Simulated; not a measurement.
A series of calculations on Mo

### Relaxation

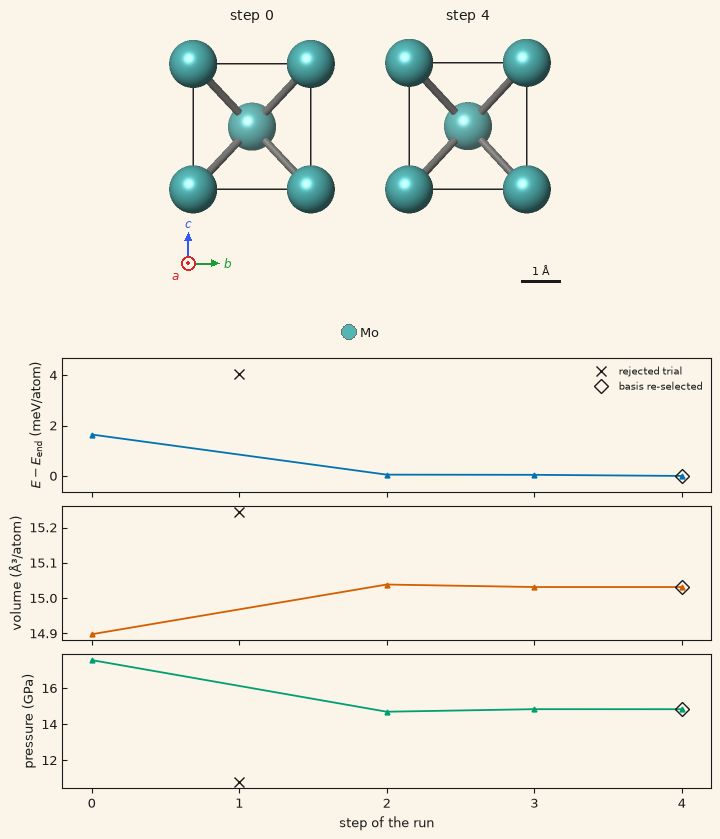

First and last geometry of a relaxation of crystalline Mo (set up in I4/mmm), with the history of the run. Style: ball-and-stick. Shown: the cell of the calculation, along the a axis.

Case: biaxial strain in the a-b plane of -4.0 %; c and atoms relaxed.

Theory: DFT PBE, scalar-relativistic, plane waves, PAW. Settings: plane-wave cutoff 420 eV; k-point mesh 16 × 16 × 16; occupations gaussian; smearing width 0.1 eV; no spin polarisation; cell relaxed at fixed a, b, gamma; force threshold 0.008 eV/Å; at most 40 steps.

**What do the curves and the structures tell?**

It converged. No atom moves by more than 0.005 Å relative to the cell. The drawn cell changes as follows: a = b unchanged at 3.034 Å, c 3.236 → 3.265 Å (+0.9 %); the volume changes by +0.9 %. Near-neighbour distances that change, for instance: Mo–Mo 2.687 → 2.696 Å. The space group stays I4/mmm (No. 139). The energy falls by 1.6 meV per atom in 2 accepted moves (4 points after the start). All forces vanish by symmetry, so only the cell relaxes. The pressure goes from 17.56 to 14.83 GPa. The line search rejected the trial step at point 1 of the run, counted from 0. The SCF was repeated once at an unchanged geometry on a basis and grid sized afresh for the cell, which shifted the energy by less than 0.05 meV per atom at most.

### Relaxation

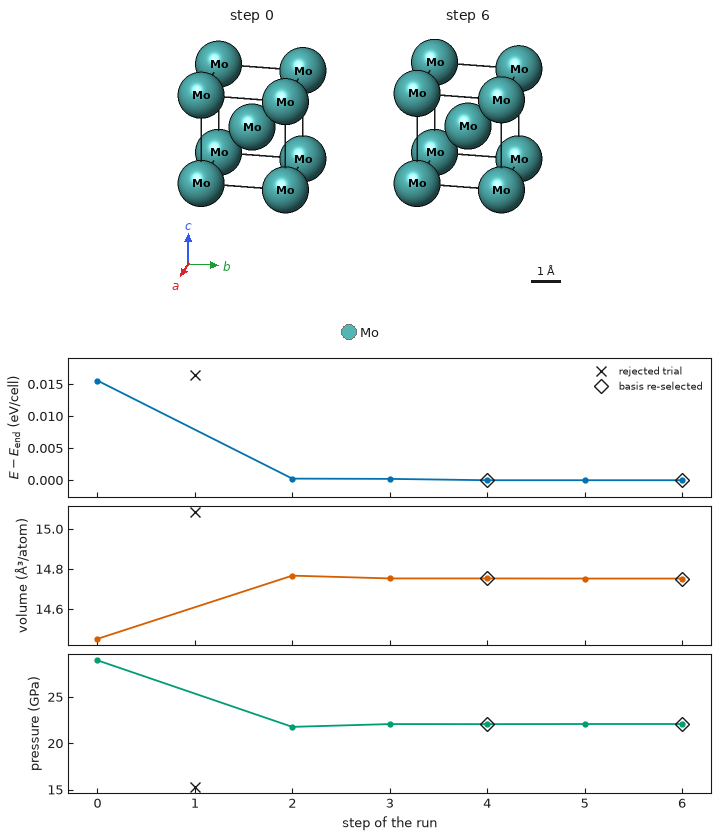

First and last geometry of a relaxation of a crystal of Mo (set up in I4/mmm), with the history of the run. Style: spheres-only. Shown: the cell of the calculation, from a free direction.

Case: biaxial strain in the a-b plane of -6.0 %; c and atoms relaxed.

These are results of DFT PBE, scalar-relativistic, plane waves, PAW, not measurements.

Input
```yaml
crystal:
  lattice:
    - [2.9709660838, 0.0, 0.0]
    - [0.0, 2.9709660838, 0.0]
    - [0.0, 0.0, 3.2743838966]
  atoms:
    - { symbol: Mo, position: [0.0, 0.0, 0.0] }
    - { symbol: Mo, position: [0.5, 0.5, 0.5] }
basis:
  ecutwfc: 420
kpoints:
  mp_grid: { grid: [16, 16, 16] }
hamiltonian:
  xc: pbe
scf:
  occupations: { method: gaussian, width: 0.1 }
output:
  forces: true
  stress: true
  eigenvalues: true
relax:
  adjacent_minimum: "off"
  f_tol: 0.008
  max_steps: 40
  cell: { stress_tol: 0.015, fix: [a, b, gamma] }
```

Command:
```bash
dft run input.yaml --threads 1 --pin off --max-ram 2560MiB --backend cpu --events-out ev --progress --plain --runs-dir out
```

Q: Read the history and describe the run.

A: It converged. The atoms keep their places relative to the cell (all moves are under 0.005 Å). The volume changes by +2.1 %, with a = b unchanged at 2.971 Å, c 3.274 → 3.343 Å (+2.1 %). Near-neighbour distances that change, for instance: Mo1–Mo2 2.663 → 2.685 Å. The space group stays I4/mmm (No. 139). After 3 accepted moves (6 points after the start) the energy has fallen by 15.6 meV per cell of the calculation. All forces vanish by symmetry, so only the cell relaxes. Pressure: 28.95 GPa at the start and 22.08 GPa at the end. The line search rejected the trial step at point 1 of the run, counted from 0. The SCF was repeated twice at an unchanged geometry on a basis and grid sized afresh for the cell, which shifted the energy by 0.2 meV per cell of the calculation at most. The run took 69 s on 1 thread of Intel(R) Xeon(R) Platinum 8259CL CPU @ 2.50GHz (Skylake/Cascade Lake), with other jobs on the host, peak memory 0.54 GiB.

### Series

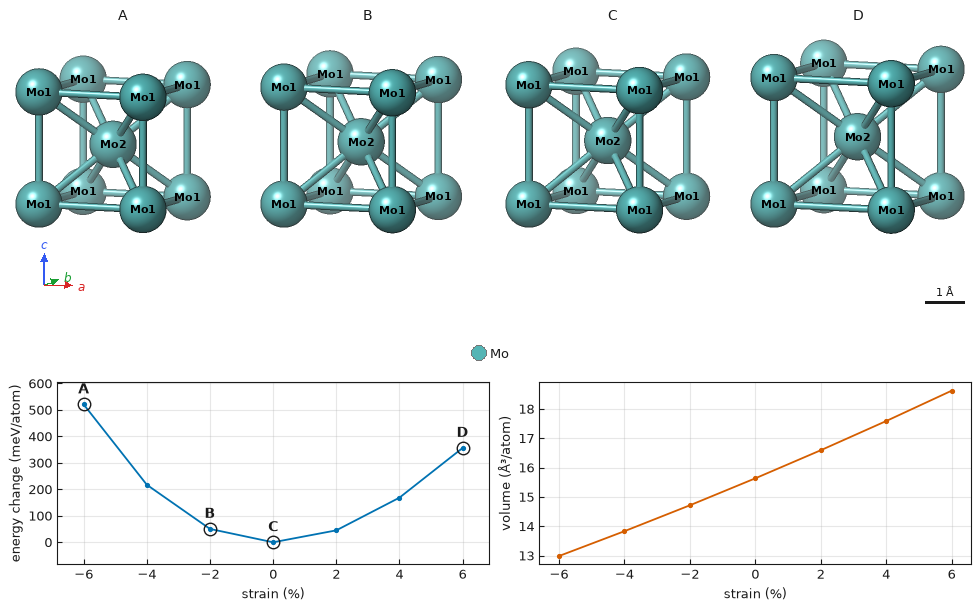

Members of a series of calculations on a crystal of Mo (set up in Im-3m), marked on the first curve. A ball-and-stick model of the cell of the calculation, seen slightly off an axis.

The calculation used DFT r2SCAN, scalar-relativistic, plane waves, PAW. Set-up: plane-wave cutoff 500 eV; k-point mesh 16 × 16 × 16; occupations gaussian; smearing width 0.1 eV; no spin polarisation.

Question: Which kind of strain is it, and how does the structure respond?

Answer: Equal strain along all axes, cell held, atoms relaxed. A (strain −6.0 %): energy change 521 meV/atom, volume 12.99 Å³ per atom. B (strain −2.0 %): energy change 50.5 meV/atom, volume 14.71 Å³ per atom. C (strain 0.0 %): energy change 0.0 meV/atom, volume 15.63 Å³ per atom. D (strain 6.0 %): energy change 356 meV/atom, volume 18.62 Å³ per atom. The rest compares A with D. The drawn cell changes as follows: a = b = c 2.961 → 3.339 Å (+12.8 %); the volume changes by +43.4 %. Some distances before and after: Mo–Mo 2.961 → 3.339 Å, Mo–Mo 2.565 → 2.892 Å.
